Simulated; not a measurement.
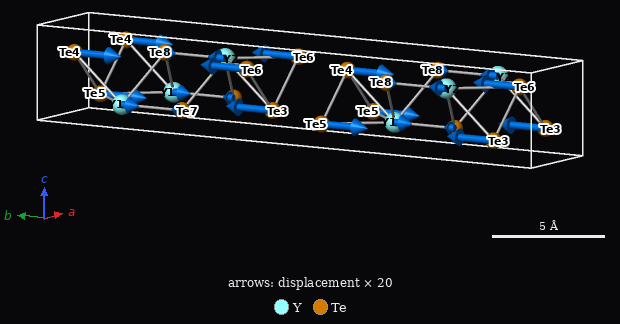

This is a relaxation of solid YTe$_{3}$ (built on the database_63 type). The starting structure is drawn; blue arrows show the displacements (the part carried along by the change of the cell is left out), 20 times their true length.

The picture is a ball-and-stick view of the conventional cell (2 times the calculation's cell), seen from a free direction. Lengths and directions refer to the drawn axes.

Case: structure listed in a database for this formula (Cmcm, No. 63).

Computed with DFT PBE, scalar-relativistic, plane waves, PAW. Settings: plane-wave cutoff 420 eV; k-point mesh 10 × 10 × 10; occupations gaussian; smearing width 0.1 eV; no spin polarisation; cell and atoms relaxed; force threshold 0.01 eV/Å; at most 80 steps.

Q: What happened in the run?

A: Over 4 accepted moves (5 points after the start) the energy falls by 1.1 meV per atom. Largest force component: 0.056 eV/Å at the start, 0.0047 eV/Å at the end. The pressure goes from 0.03 to −0.01 GPa. At 1 point the geometry stayed and the basis and grid were re-selected for the new cell (energy shift of 0.1 meV per atom at most each time). The largest moves relative to the cell, 0.13 Å, are those of Te3, Te4, Te5 and Te6. Te3 goes along +b. By element the largest moves are Te 0.13 Å, Y 0.05 Å. The volume changes by +2.6 %, with a 4.337 → 4.339 Å (0.0 %), b 26.363 → 27.001 Å (+2.4 %), c 4.338 → 4.343 Å (+0.1 %). Among the contacts that change: Y1–Te4 3.333 → 3.322 Å. The space group stays Cmcm (No. 63).

Timing: the PBE cell relaxation behind this (8 atoms in its input) took 3.8 min of wall time on 4 threads of Intel Xeon 6975P-C (Granite Rapids), with a peak memory of 2.4 GiB. Command: `dft run input.yaml --threads 4 --pin off --max-ram 10240MiB --backend cpu --events-out ev --progress --plain --runs-dir out`. The host was shared, and the program was a development build.
